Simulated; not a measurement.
Geometry relaxation of Ga5O8 (charge −3) (part 4 of 4)

The same run, continued: Ga5O8 (defect cell, 39 atoms in the cell, total charge −3); DFT PBE, scalar-relativistic, plane waves, PAW, spin-polarised; cutoff 420 eV, 2×2×2 k-mesh, Gaussian smearing of 0.02 eV, collinear spins. The structure derives from a Materials Project entry. It belongs to a series of runs on one base structure; here: V_Ga, charge -3, atoms relaxed at the host's cell.

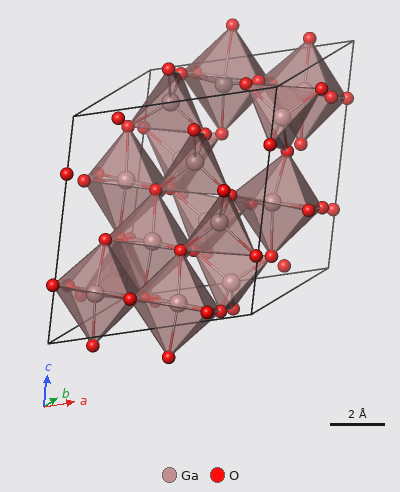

Fig. 1: The geometry at step 4 of the log (polyhedral view of the cell of the calculation, seen slightly off an axis; polyhedra are completed across the faces of the cell).

## Trajectory as extended XYZ, continued
```
39
Lattice="-4.8291 -1.5416 -5.7152 -6.2271 4.6249 -0.0062 1.3980 6.1665 -5.7089" Properties=species:S:1:pos:R:3:forces:R:3 step=3 energy=-70346.87031
Ga   -6.3362    3.1658   -7.5008   -0.0256  -0.0232  -0.0070
Ga   -1.4696    1.5452   -1.8303    0.0040  -0.0109  -0.0207
Ga   -6.3636    9.1557   -7.4894    0.0110   0.0262  -0.0654
Ga   -3.2899   -0.0068   -3.8956    0.0364   0.0295  -0.0464
Ga   -8.0711    7.6691   -9.5784    0.0253  -0.0304   0.0119
Ga   -3.2459    6.2056   -3.8818    0.0516   0.0113   0.0511
Ga   -3.2745    3.0890   -3.9019   -0.0010  -0.0153  -0.0138
Ga   -6.2191    4.6170   -4.6003   -0.0798  -0.0608   0.0167
Ga   -6.2511    1.5594   -4.5508    0.0081   0.0340  -0.0057
Ga   -4.8194    4.5944  -10.2531   -0.0417  -0.0032  -0.0018
Ga   -6.2472    7.7116   -4.5970    0.0020   0.0520   0.0260
Ga   -3.2968    1.5628   -6.9125   -0.0011  -0.0513   0.0185
Ga   -4.8064    4.6167   -1.1631    0.0130   0.0304  -0.0224
Ga   -3.4127    7.6635   -6.8838    0.0237   0.0347  -0.0191
Ga   -3.4248    4.6739   -6.8716    0.0170  -0.0334   0.0025
O    -4.3774    6.1769   -7.1490    0.0175  -0.0058   0.0099
O    -4.3746    3.0865   -7.1472   -0.0253   0.0311  -0.0331
O    -5.7496    6.1870   -1.4672   -0.0365  -0.0112  -0.0269
O    -5.8003    3.0620   -1.4466   -0.0203  -0.0315  -0.0137
O    -3.8591    6.1761   -9.9498   -0.0357  -0.0496  -0.0197
O    -3.7940    3.0622   -9.9686   -0.0140   0.0500   0.0062
O    -5.2397    6.1722   -4.2957   -0.0322  -0.0290  -0.0067
O    -5.2044    3.0705   -4.2170   -0.0135   0.0635  -0.0042
O    -7.5733    4.6902   -3.2451   -0.0186  -0.1089   0.0700
O    -6.2152    7.9375   -9.0466   -0.0332   0.0302   0.0467
O    -6.2043    4.3924   -9.0490   -0.0002  -0.0068  -0.0084
O    -1.3562    3.0368   -3.2236    0.0279   0.0783   0.0221
O    -8.3783    6.1575   -8.3454   -0.0293  -0.0170  -0.0094
O    -3.4810    4.5769   -2.4831    0.0640  -0.0090  -0.0252
O    -3.4398    1.5465   -2.5038   -0.0007   0.0051   0.0582
O    -2.0696    4.6672   -8.2099    0.0020   0.0204   0.0658
O    -2.8358    7.7219   -5.1122    0.0056  -0.0132   0.0162
O    -3.0518    4.6294   -5.0539    0.0445   0.0067  -0.0482
O    -2.9597    1.5343   -5.0855   -0.0404   0.0079   0.0253
O    -9.2949    3.0789   -5.0770    0.0241   0.0184   0.0175
O    -0.4016    6.1986   -6.3596   -0.0077  -0.0640  -0.0105
O    -6.9726    7.9338   -6.2255    0.0370  -0.0055   0.0029
O    -6.9383    4.3785   -6.2249    0.0391  -0.0033  -0.0267
O    -6.6513    1.5092   -6.3659    0.0039   0.0540  -0.0338
39
Lattice="-4.8291 -1.5416 -5.7152 -6.2271 4.6249 -0.0062 1.3980 6.1665 -5.7089" Properties=species:S:1:pos:R:3:forces:R:3 step=4 energy=-70346.87774
Ga   -6.3341    3.1658   -7.5034    0.0012  -0.0085  -0.0077
Ga   -1.4773    1.5431   -1.8305   -0.0028   0.0073   0.0042
Ga   -6.3575    9.1584   -7.4949   -0.0104  -0.0109   0.0138
Ga   -3.2977   -0.0098   -3.8963   -0.0102   0.0011   0.0041
Ga   -8.0704    7.6691   -9.5720   -0.0073  -0.0067   0.0079
Ga   -3.2451    6.2011   -3.8757   -0.0050   0.0134  -0.0036
Ga   -3.2727    3.0922   -3.9063    0.0081  -0.0001  -0.0091
Ga   -6.2416    4.6146   -4.6004    0.0140   0.0073  -0.0012
Ga   -6.2491    1.5668   -4.5515   -0.0008  -0.0126   0.0013
Ga   -4.8349    4.5968  -10.2580    0.0189  -0.0080   0.0042
Ga   -6.2311    7.7170   -4.5894   -0.0024   0.0133  -0.0139
Ga   -3.3140    1.5530   -6.9114    0.0153   0.0307  -0.0059
Ga   -4.7966    4.6175   -1.1648   -0.0098  -0.0156   0.0045
Ga   -3.4078    7.6664   -6.8792   -0.0120   0.0054   0.0078
Ga   -3.4208    4.6718   -6.8692   -0.0035  -0.0130  -0.0078
O    -4.3673    6.1778   -7.1471    0.0086  -0.0091  -0.0001
O    -4.3759    3.0884   -7.1507   -0.0196  -0.0045   0.0051
O    -5.7594    6.1762   -1.4715    0.0017   0.0029   0.0019
O    -5.7926    3.0639   -1.4502   -0.0002   0.0104  -0.0021
O    -3.8666    6.1740   -9.9573    0.0035   0.0093   0.0008
O    -3.7927    3.0773   -9.9641    0.0073  -0.0010  -0.0006
O    -5.2440    6.1604   -4.2934   -0.0064   0.0004  -0.0011
O    -5.2058    3.0821   -4.2227   -0.0011  -0.0054   0.0038
O    -7.5832    4.6726   -3.2355    0.0065   0.0017  -0.0075
O    -6.2146    7.9373   -9.0448    0.0064  -0.0065  -0.0017
O    -6.2067    4.3995   -9.0443    0.0002  -0.0002   0.0091
O    -1.3497    3.0417   -3.2239   -0.0026  -0.0018   0.0202
O    -8.3955    6.1537   -8.3450   -0.0001  -0.0069   0.0013
O    -3.4736    4.5770   -2.4894   -0.0057  -0.0034   0.0146
O    -3.4376    1.5515   -2.5003    0.0039   0.0008  -0.0081
O    -2.0691    4.6640   -8.2054    0.0115   0.0036   0.0010
O    -2.8382    7.7210   -5.1046    0.0049   0.0055   0.0004
O    -3.0242    4.6280   -5.0586   -0.0204  -0.0041   0.0011
O    -2.9757    1.5328   -5.0833    0.0106  -0.0095   0.0050
O    -9.2841    3.0814   -5.0768    0.0005   0.0067  -0.0202
O    -0.4161    6.1937   -6.3618    0.0148   0.0054  -0.0081
O    -6.9389    7.9274   -6.2259   -0.0159   0.0039  -0.0197
O    -6.9398    4.3847   -6.2345   -0.0013  -0.0033   0.0078
O    -6.6494    1.5156   -6.3683   -0.0004   0.0022  -0.0014
39
Lattice="-4.8291 -1.5416 -5.7152 -6.2271 4.6249 -0.0062 1.3980 6.1665 -5.7089" Properties=species:S:1:pos:R:3:forces:R:3 step=5 energy=-70346.87834
Ga   -6.3361    3.1641   -7.5042   -0.0015  -0.0015   0.0011
Ga   -1.4756    1.5440   -1.8296    0.0010   0.0005  -0.0008
Ga   -6.3592    9.1585   -7.4948    0.0019   0.0005  -0.0008
Ga   -3.2960   -0.0092   -3.8961    0.0006  -0.0005  -0.0015
Ga   -8.0695    7.6685   -9.5726   -0.0011  -0.0011   0.0001
Ga   -3.2459    6.2024   -3.8772   -0.0019   0.0008   0.0005
Ga   -3.2730    3.0916   -3.9055   -0.0019   0.0005  -0.0011
Ga   -6.2380    4.6149   -4.6008   -0.0012  -0.0002   0.0001
Ga   -6.2497    1.5656   -4.5509   -0.0004  -0.0008  -0.0012
Ga   -4.8310    4.5967  -10.2565   -0.0010   0.0027  -0.0018
Ga   -6.2355    7.7190   -4.5919    0.0007  -0.0018   0.0016
Ga   -3.3098    1.5555   -6.9109    0.0006  -0.0009  -0.0009
Ga   -4.8001    4.6169   -1.1647   -0.0009   0.0025  -0.0009
Ga   -3.4081    7.6666   -6.8797   -0.0008  -0.0049   0.0003
Ga   -3.4220    4.6696   -6.8707    0.0012   0.0024   0.0017
O    -4.3660    6.1770   -7.1482    0.0001   0.0009   0.0005
O    -4.3773    3.0867   -7.1504    0.0006   0.0003   0.0000
O    -5.7575    6.1789   -1.4709   -0.0001   0.0004   0.0000
O    -5.7947    3.0629   -1.4497   -0.0005   0.0004   0.0002
O    -3.8645    6.1749   -9.9563   -0.0014  -0.0009  -0.0010
O    -3.7916    3.0756   -9.9652   -0.0009  -0.0010  -0.0001
O    -5.2462    6.1640   -4.2951    0.0009   0.0010   0.0001
O    -5.2061    3.0801   -4.2204    0.0003  -0.0006   0.0002
O    -7.5809    4.6729   -3.2360   -0.0008   0.0004  -0.0010
O    -6.2145    7.9350   -9.0436   -0.0004   0.0022   0.0009
O    -6.2065    4.3976   -9.0461   -0.0003   0.0005   0.0007
O    -1.3506    3.0436   -3.2218    0.0021   0.0002  -0.0003
O    -8.3935    6.1532   -8.3457    0.0012   0.0029   0.0017
O    -3.4754    4.5765   -2.4877   -0.0007   0.0009   0.0012
O    -3.4365    1.5510   -2.5004   -0.0003  -0.0003   0.0020
O    -2.0683    4.6648   -8.2057   -0.0013  -0.0010  -0.0008
O    -2.8365    7.7215   -5.1057    0.0001  -0.0006  -0.0006
O    -3.0330    4.6279   -5.0580    0.0019   0.0004  -0.0021
O    -2.9711    1.5329   -5.0827    0.0008   0.0012  -0.0008
O    -9.2845    3.0817   -5.0776    0.0013  -0.0018   0.0008
O    -0.4100    6.1943   -6.3614   -0.0005  -0.0012   0.0000
O    -6.9484    7.9299   -6.2268    0.0002  -0.0009   0.0018
O    -6.9380    4.3835   -6.2338    0.0029   0.0000   0.0014
O    -6.6504    1.5151   -6.3673   -0.0004  -0.0014  -0.0010
```

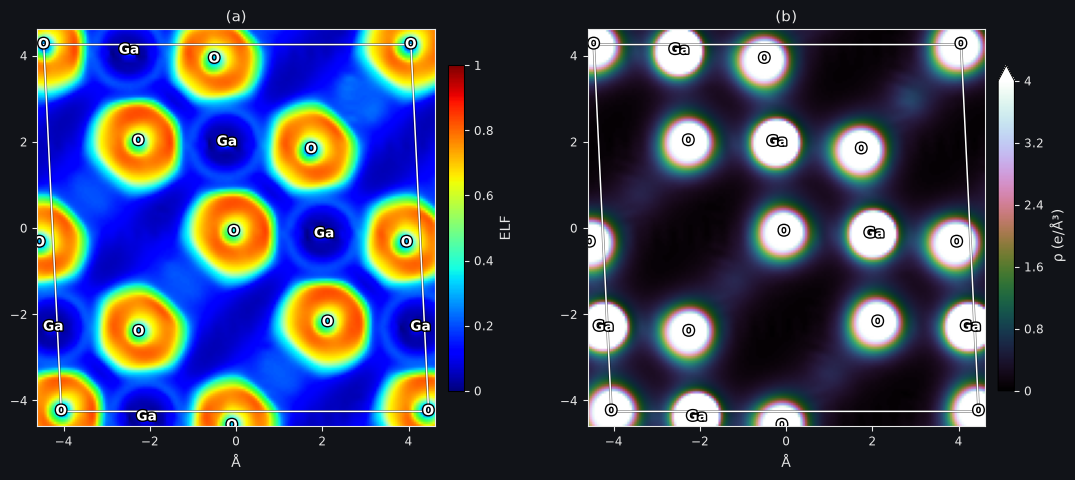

Fig. 2: (a) electron localisation function; (b) valence charge density (pseudo) on the (110) plane of the calculation cell. Ga–O (1.94 Å): the density is about 0.7 e/Å³ at the midpoint; the ELF is about 0.35 at the midpoint. Ga–O (1.98 Å): the density is about 0.63 e/Å³ at the midpoint; the ELF is about 0.30 at the midpoint. Ga–O (2.05 Å): the density is about 0.55 e/Å³ at the midpoint; the ELF is about 0.30 at the midpoint. Ga–O (2.10 Å): ρ is about 0.48 e/Å³ halfway; the ELF is about 0.30 at the midpoint. Away from the nuclei the density in this plane falls to 0.03 e/Å³ at its lowest. The plotted fields are those of the smooth pseudo-waves, so they aren't physical inside the PAW spheres.

This output came from the following input.

## Input
```yaml
crystal:
  lattice:
    - [-4.8290928629, -1.5416333702, -5.7151521777]
    - [-6.2270640114, 4.6249001107, -0.0062293263]
    - [1.3979711485, 6.166533481, -5.7089228515]
  atoms:
    - { symbol: Ga, position: [0.900782581, 0.412727443, 0.418599701] }
    - { symbol: Ga, position: [0.1491723862, 0.1616984324, 0.1662943765] }
    - { symbol: Ga, position: [0.4046136657, 0.9103170841, 0.9133576882] }
    - { symbol: Ga, position: [0.5961799734, 0.0852909335, 0.0858306585] }
    - { symbol: Ga, position: [0.8422152717, 0.8284617098, 0.8310199146] }
    - { symbol: Ga, position: [0.0848855037, 0.584966218, 0.5891484094] }
    - { symbol: Ga, position: [0.3478265453, 0.3327060732, 0.3367766647] }
    - { symbol: Ga, position: [0.4674909006, 0.7139481979, 0.3298467341] }
    - { symbol: Ga, position: [0.7130036097, 0.4691306356, 0.0805351653] }
    - { symbol: Ga, position: [0.9662324721, 0.2137990313, 0.8275535085] }
    - { symbol: Ga, position: [0.2109837334, 0.9636217615, 0.5826706113] }
    - { symbol: Ga, position: [0.7821549121, 0.0265883227, 0.4266502549] }
    - { symbol: Ga, position: [0.0371451957, 0.7825146166, 0.1705790234] }
    - { symbol: Ga, position: [0.2823511625, 0.5311365035, 0.9191940196] }
    - { symbol: Ga, position: [0.5346222454, 0.2854845803, 0.6727170018] }
    - { symbol: O, position: [0.4957976197, 0.4916705727, 0.7594856006], spin: 0.333 }
    - { symbol: O, position: [0.7457154155, 0.2421943789, 0.5058561391] }
    - { symbol: O, position: [-0.000682789, 0.9869609353, 0.2600965131] }
    - { symbol: O, position: [0.2490971203, 0.7396964585, 0.0031556376] }
    - { symbol: O, position: [0.7428696451, 0.267761035, 0.9859487691] }
    - { symbol: O, position: [0.9974815588, 0.0015158846, 0.7494259776] }
    - { symbol: O, position: [0.2645682064, 0.745301337, 0.5051009017] }
    - { symbol: O, position: [0.4959320596, 0.5071410922, 0.24525031] }
    - { symbol: O, position: [0.4070685692, 0.9368715351, 0.156390229] }
    - { symbol: O, position: [0.6517152596, 0.6997912222, 0.9254474434], spin: 0.333 }
    - { symbol: O, position: [0.9397134818, 0.4097161715, 0.6405562485], spin: 0.333 }
    - { symbol: O, position: [0.163821219, 0.1787517069, 0.3998348467] }
    - { symbol: O, position: [0.8614124769, 0.8198922613, 0.5959735195], spin: 0.333 }
    - { symbol: O, position: [0.0946110901, 0.5621537113, 0.3447191746] }
    - { symbol: O, position: [0.3362619494, 0.3139592841, 0.0993572305] }
    - { symbol: O, position: [0.585757362, 0.0694530009, 0.8519376538] }
    - { symbol: O, position: [0.067127241, 0.5890410121, 0.8248777006] }
    - { symbol: O, position: [0.3246765576, 0.3503404952, 0.5671065576] }
    - { symbol: O, position: [0.5746959365, 0.103115853, 0.3148247154] }
    - { symbol: O, position: [0.8246593652, 0.8561017389, 0.0670017335] }
    - { symbol: O, position: [0.1732485877, 0.1445524405, 0.9380475652] }
    - { symbol: O, position: [0.4100720276, 0.9502033076, 0.6762330924], spin: 0.333 }
    - { symbol: O, position: [0.7028171957, 0.6610856136, 0.3912123955], spin: 0.333 }
    - { symbol: O, position: [0.926785073, 0.3932763816, 0.1841034167] }
  host:
    lattice:
      - [6.2270640114, -1.5416333702, 0.0062293263]
      - [6.2270640114, 1.5416333702, 0.0062293263]
      - [-1.3979711485, 0.0, 5.7089228515]
    atoms:
      - { symbol: Ga, position: [0.3414968573, 0.3414968573, 0.6858235543] }
      - { symbol: Ga, position: [0.6585031427, 0.6585031427, 0.3141764457] }
      - { symbol: Ga, position: [0.9100739588, 0.9100739588, 0.205272259] }
      - { symbol: Ga, position: [0.0899260412, 0.0899260412, 0.794727741] }
      - { symbol: O, position: [0.5039749256, 0.5039749256, 0.743311173] }
      - { symbol: O, position: [0.4960250744, 0.4960250744, 0.256688827] }
      - { symbol: O, position: [0.8263039782, 0.8263039782, 0.4356635088] }
      - { symbol: O, position: [0.1736960218, 0.1736960218, 0.5643364912] }
      - { symbol: O, position: [0.1635085074, 0.1635085074, 0.1092008536] }
      - { symbol: O, position: [0.8364914926, 0.8364914926, 0.8907991464] }
total_charge: -3
basis:
  ecutwfc: 420
  xc_grid: 2
kpoints:
  mp_grid: { grid: [2, 2, 2], shift: [0.5, 0.5, 0.5] }
hamiltonian:
  xc: pbe
scf:
  occupations: { method: gaussian, width: 0.02 }
  lower_state_search: "off"
output:
  forces: true
  stress: false
  eigenvalues: true
  populations: true
  charged_corrections:
    defect_position: [0.65096558, 0.66604071, 0.66321087]
    epsilon:
      - [11.4967, 0.0, -0.5625]
      - [0.0, 11.6406, 0.0]
      - [-0.5625, 0.0, 13.7955]
  write_density: true
  write_potential: true
  elf: true
  volumetric_format: npy
magnetization:
  spin_polarized: true
relax:
  adjacent_minimum: "off"
  f_tol: 0.03
  max_steps: 40
```

Launched with:
```bash
dft run input.yaml --threads 8 --pin off --max-ram 16384MiB --backend cpu --events-out ev --progress --plain --runs-dir out
```

## Results in brief

| quantity | value |
| --- | --- |
| outcome | converged |
| electrons treated | 342 |
| free energy | −70346.8783 eV |
| Fermi energy | 8.718 eV |
| gap on the k-point mesh | 2.67 eV |
| net moment of the cell | 0.00 μB |
| integrated absolute moment | 0.00 μB |
| final volume | 438.55 Å³ |
| largest force (length of the vector) at the end | 0.005 eV/Å |
| hardware | 8 threads of Arm Neoverse V2, 24 GiB of memory available, shared host |
| wall time | 1.7 min (CPU time 13 min) |
| peak memory | 3.5 GiB |

## Notes

Warnings of the run: starting moments were lost or changed.
